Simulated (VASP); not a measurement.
# LuH2 (Fm-3m) in VASP: a series of runs, part 2 of 2

VASP 6.6.1. Earlier steps stand in the parts before.

## (4) Single point, r2SCAN (atoms moved at random, drawn with an rms of 0.15 Å)

INCAR

```
ALGO     = Normal         # electronic algorithm
EDIFF    = 1E-7           # SCF threshold, eV
ENCUT    = 520            # plane-wave cutoff, eV
ISIF     = 2              # what is computed and relaxed
ISMEAR   = 0              # smearing method
LASPH    = True           # aspherical terms in the spheres
LCHARG   = True           # write CHGCAR
LELF     = True           # ELF
LMIXTAU  = True         
LREAL    = False          # projectors in reciprocal space
LVHAR    = True         
LWAVE    = False          # write WAVECAR
METAGGA  = R2SCAN         # meta-GGA
NELM     = 80             # most SCF steps
PREC     = Accurate       # precision mode
SIGMA    = 0.05           # smearing width, eV
```

KPOINTS

```
k-points
0
Gamma
  9 9 9
```

POSCAR

```
LuH2
1.0
    0.0000000000      2.5165000000      2.5165000000
    2.5165000000      0.0000000000      2.5165000000
    2.5165000000      2.5165000000      0.0000000000
Lu H
1 2
Direct
   -0.0605500000      0.0474970000      0.0081890000
    0.7241480000      0.8006870000      0.7220520000
    0.2362740000      0.2443740000      0.2522870000
```

Potentials or basis: VASP PAW PBE potentials, release 64 (Lu_3, H), 4f in core.

On the command line:

```console
cat potpaw_PBE.64/Lu_3/POTCAR potpaw_PBE.64/H/POTCAR > POTCAR
mpirun -np 1 vasp_std > vasp.out
```

OUTCAR:

```text
EDIFF = 1E-7
   ENCUT = 520
   ISIF = 2
   ISMEAR = 0
   LASPH = True
   LREAL = False
   METAGGA = R2SCAN
   NELM = 80
   PREC = Accurate

 ion  position               nearest neighbor table
   1  0.939  0.047  0.008-   3 2.05   2 2.08   3 2.15   2 2.18   2 2.19   3 2.20   2 2.28   3 2.34

   2  0.724  0.801  0.722-   1 2.08   1 2.18   1 2.19   1 2.28
   3  0.236  0.244  0.252-   1 2.05   1 2.15   1 2.20   1 2.34

  LATTYP: Found a face centered cubic cell.
 ALAT       =     5.0330000000

  Lattice vectors:

 A1 = (   0.0000000000,   2.5165000000,   2.5165000000)
 A2 = (   2.5165000000,   0.0000000000,   2.5165000000)
 A3 = (   2.5165000000,   2.5165000000,   0.0000000000)

Analysis of symmetry for initial positions (statically):
=====================================================================
 Subroutine PRICEL returns:
 Original cell was already a primitive cell.

 Routine SETGRP: Setting up the symmetry group for a
 face centered cubic supercell.

 Subroutine GETGRP returns: Found  1 space group operations
 (whereof  1 operations were pure point group operations)
[... 175 lines left out ...]
  band No.  band energies     occupation
      1     -24.5987      2.00000
      2     -24.5692      2.00000
      3     -24.5677      2.00000
      4      -6.6180      2.00000
      5       1.6327      2.00000
      6       4.7990      0.00000
      7       4.8216      0.00000
      8       5.1294      0.00000
      9       7.7646      0.00000
[... 265 lines left out ...]
 k-point    24 :       0.1111    0.1111   -0.1111
  band No.  band energies     occupation
      1     -24.7280      2.00000
      2     -24.6297      2.00000
      3     -24.6013      2.00000
      4      -5.5799      2.00000
      5      -0.3366      2.00000
      6       5.1508      0.00000
      7       5.2967      0.00000
      8       6.3903      0.00000
      9       7.9963      0.00000

 [... further k-points ...]

------------------------ aborting loop because EDIFF is reached ----------------------------------------

  FORCE on cell =-STRESS in cart. coord.  units (eV):
  Direction    XX          YY          ZZ          XY          YZ          ZX
  --------------------------------------------------------------------------------------
  -------------------------------------------------------------------------------------
  Total       -0.3778398     -0.3256840     -0.3085901      0.1826553      0.1961234     -0.3900027
  in kB      -18.9931719    -16.3714127    -15.5121398      9.1816756      9.8586919    -19.6045717
  external PRESSURE =     -16.9589081 kB  Pullay stress =       0.0000000 kB

 VOLUME and BASIS-vectors are now :
 -----------------------------------------------------------------------------
  energy-cutoff  :      520.00
  volume of cell :       31.87
      direct lattice vectors                 reciprocal lattice vectors
     0.000000000  2.516500000  2.516500000    -0.198688655  0.198688655  0.198688655
     2.516500000  0.000000000  2.516500000     0.198688655 -0.198688655  0.198688655
     2.516500000  2.516500000  0.000000000     0.198688655  0.198688655 -0.198688655

 POSITION                                       TOTAL-FORCE (eV/Angst)
 -----------------------------------------------------------------------------------
      0.14013      2.38473      2.48365        -0.756636      0.234224      0.427758
      3.83197      3.63936      3.83725         0.230911      0.188279     -0.416670
      1.24985      1.22946      1.20955         0.525726     -0.422503     -0.011088
 -----------------------------------------------------------------------------------
    total drift:                                0.003730     -0.002429      0.001232

  FREE ENERGIE OF THE ION-ELECTRON SYSTEM (eV)
  ---------------------------------------------------
  free  energy   TOTEN  =       -47.2436689337 eV

  energy  without entropy=      -47.2427213618  energy(sigma->0) =      -47.24319515
```

Hardware: 1 thread of Intel Xeon 6975P-C (Granite Rapids), shared host.

Results:

* Free energy: -47.2437 eV
* Pressure: -1.7 GPa
* Largest force: 0.900 eV/Å
* Band gap on the k mesh: none (metal or under the smearing width)

Forces on the atoms (eV/Å):
```
Lu  -0.757  0.234  0.428
H    0.231  0.188 -0.417
H    0.526 -0.423 -0.011
```

Levels at points of the mesh, in eV from the Fermi level:
| k point | band 3 | band 4 | band 5 | band 6 | band 7 | band 8 | band 9 |
| --- | --- | --- | --- | --- | --- | --- | --- |
| (0.00, 0.00, 0.00) | -27.77 | -9.82 | -1.57 | 1.60 | 1.62 | 1.93 | 4.56 |

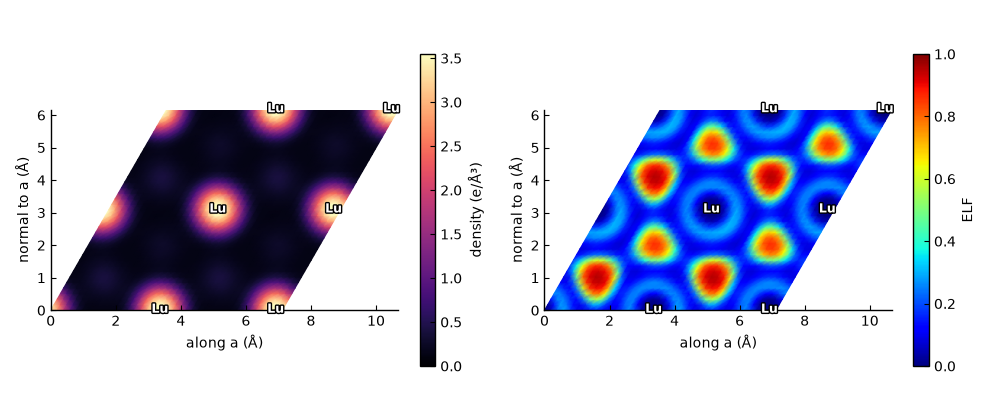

Density (left) and ELF (right) in the ac plane at y = 0.047 (fractional), which holds Lu. Only atoms in the plane are labelled. Both are smooth PAW fields of the valence electrons: close to the nuclei they are not physical.

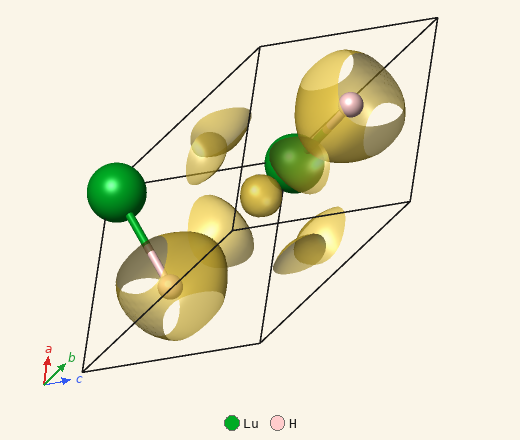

Surface of ELF = 0.48, just under the lower of the main maxima, in one cell; it is cut at the cell's faces.

The highest ELF values outside the cores: 1.00 at H; 0.54 between the atoms, 2.0 Å from H.

Caveat: the PAW data sets were made with another functional, which shifts forces and pressure a little. Spin-orbit coupling is left out, which matters for the levels of Lu.
